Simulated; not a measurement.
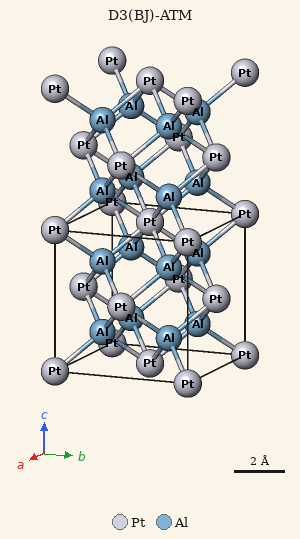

Crystalline Al$_{2}$Pt (set up in Fm-3m), relaxed (cell and atoms) with several dispersion corrections. The picture shows the result with D3(BJ)-ATM. Style: ball-and-stick. Shown: the conventional cell (4 times the calculation's cell), repeated 1 × 1 × 2 with one cell outlined, slightly off an axis. Lengths and directions refer to the drawn axes.

Computed with an electronic-structure code: PBEsol, built-in PAW. (plane-wave cutoff 420 eV; k-point mesh 8 × 8 × 8; occupations fermi-dirac; smearing width 0.05 eV; no spin polarisation; cell and atoms relaxed; force threshold 0.01 eV/Å)

```csv
dispersion correction,volume (Å³/atom),a (Å)
D4,?,?
D3(BJ)-ATM,16.702,5.852
none,17.086,5.897
D3(BJ),16.627,5.843
```

### One row is withheld. What does the calculation give there?

With D4 the volume falls between D3(BJ)-ATM (16.702) and none (17.086). The calculation gives 16.827 Å³/atom (a = 5.867 Å). In order of volume: D3(BJ) < D3(BJ)-ATM < D4 < none; the spread is 2.8 %.

Timing: 4 timed runs behind this (inputs of 3 atoms) needed 3.2 to 6.8 s of wall time each, on 2 threads of AMD EPYC 7R43 (Zen 3). The hosts were shared with other jobs. The program was a development build.
